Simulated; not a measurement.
TiS2

```xyz
3
Lattice="3.4120 0.0000 0.0000 -1.7060 2.9549 0.0000 0.0000 0.0000 5.6950" Properties=species:S:1:pos:R:3 pbc="T T T"
Ti    0.0000    0.0000    0.0000
S     1.7060    0.9849    4.2713
S     0.0000    1.9699    1.4238
```

Space group P-3m1; not relaxed (largest force 0.6 eV/Å).

Computed with an electronic-structure code, Kohn-Sham DFT of a periodic cell, r2SCAN0, built-in PAW.

Q: What can the converged valence pseudo-density and electron localisation function tell about the bonding?

A: Ti–S (2.43 Å): the density is about 0.5 e/Å³ at the midpoint; the ELF peaks at about 0.85 in the valence shell of S, 0.9 Å from its nucleus, and is about 0.55 at the midpoint.

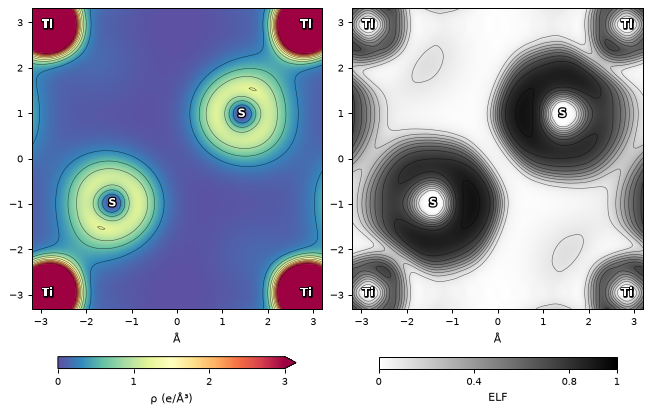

Computed valence pseudo-density and electron localisation function on the (110) plane of the conventional cell, in this order. 

The density is the valence pseudo-density of a PAW calculation; it isn't the true density close to the nuclei.

The r2SCAN0 band structure behind this (3 atoms in its input) took 1.7 min on 2 threads of Intel Xeon 6975P-C (Granite Rapids), with a peak memory of 1.2 GiB. The host was shared, and the program was a development build.
